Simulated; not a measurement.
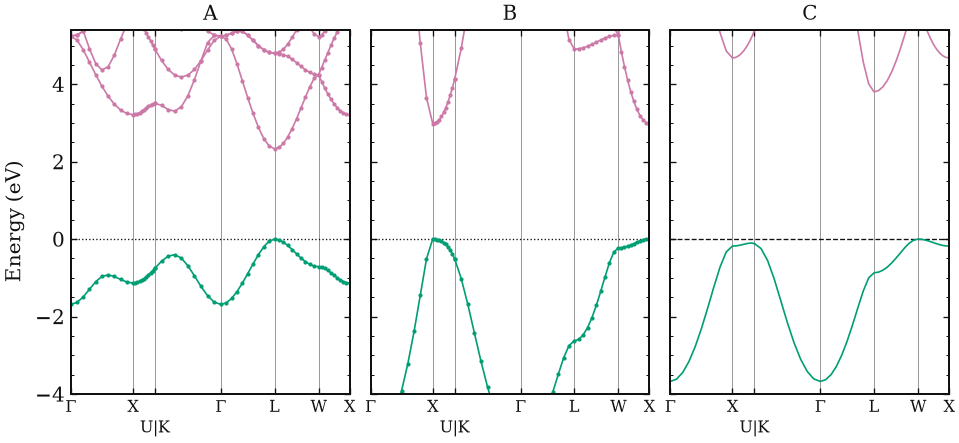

Band structures of three compounds with space group Fm-3m and 2 atoms in the cell that differ in one element, each in its own cell. Zero is the valence-band top, or the Fermi level for a metal. DFT, PBE, plane waves, PAW, no spin polarisation.

Question: Which panel is which compound? They are LiH, NaH and CsH.

Answer: A is CsH; B is LiH; C is NaH. Gaps along the path: LiH 2.98 eV (direct), at 8.0 Å³ per atom; NaH 3.80 eV (indirect), at 13.8 Å³ per atom; CsH 2.33 eV (direct), at 32.4 Å³ per atom. The gap doesn't follow the atomic number of the varied element in one direction.

Timing: 3 timed runs behind this (PBE band structure; inputs of 2 atoms) took 0.49 to 1.2 s of wall time each, on 2 threads of AMD EPYC 7R13 (Zen 3). The hosts were shared with other jobs. The program was a development build.
